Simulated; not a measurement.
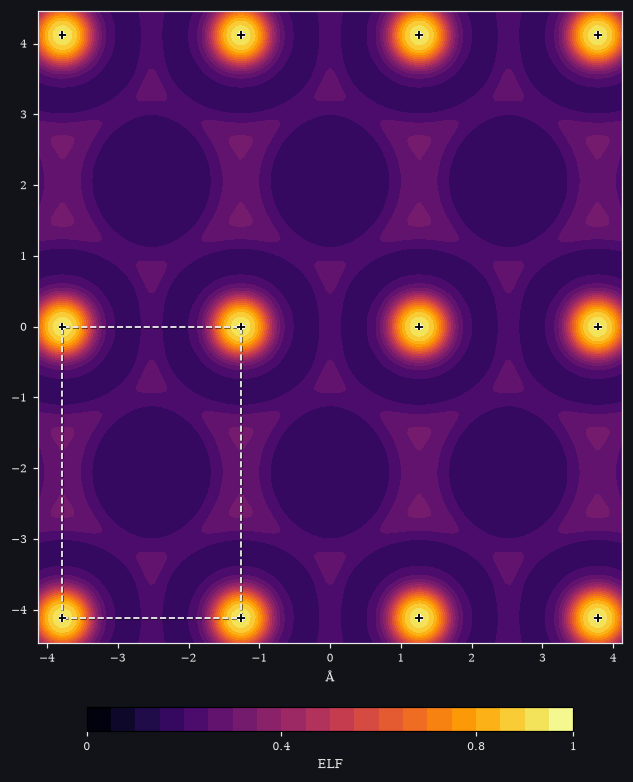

The electron localisation function on a plane through atoms (crosses mark nuclei in the plane).

Method: DFT PBEsol, scalar-relativistic, plane waves, PAW.

Candidates:
A. InAs (slab), a = 4.30 Å, b = 4.30 Å, c = 26.42 Å, α = 90.00°, β = 90.00°, γ = 120.00°. 
B. W (slab), a = 3.15 Å, b = 3.15 Å, c = 23.31 Å, α = 90.00°, β = 90.00°, γ = 90.00°. Relaxed with some atoms or directions held in place (force components of up to 1.4 eV/Å remain).
C. Cu, a = 2.52 Å, b = 2.52 Å, c = 4.12 Å, α = 90.00°, β = 90.00°, γ = 120.00°. Space group P6₃/mmc; a cell that goes back to a database of computed crystals (as listed there, or changed since), not necessarily the ambient phase; computed without spin polarisation.

Which system is this?

Answer. Candidate C: Cu on the (100) plane of the conventional cell, which holds Cu. Cu–Cu (2.52 Å): the ELF is about 0.20 at the midpoint: no shared electron pair shows on this line.

Wall times: PBEsol single point (2 atoms), 4.3 s; PBEsol relaxation (2 runs, 5 to 8 atoms), 73 s to 2.3 min each. They ran on one thread of Intel Xeon Platinum 8259CL (Skylake/Cascade Lake). The times give a sense of scale, and aren't a controlled comparison. The hosts were shared, and the program was a development build.
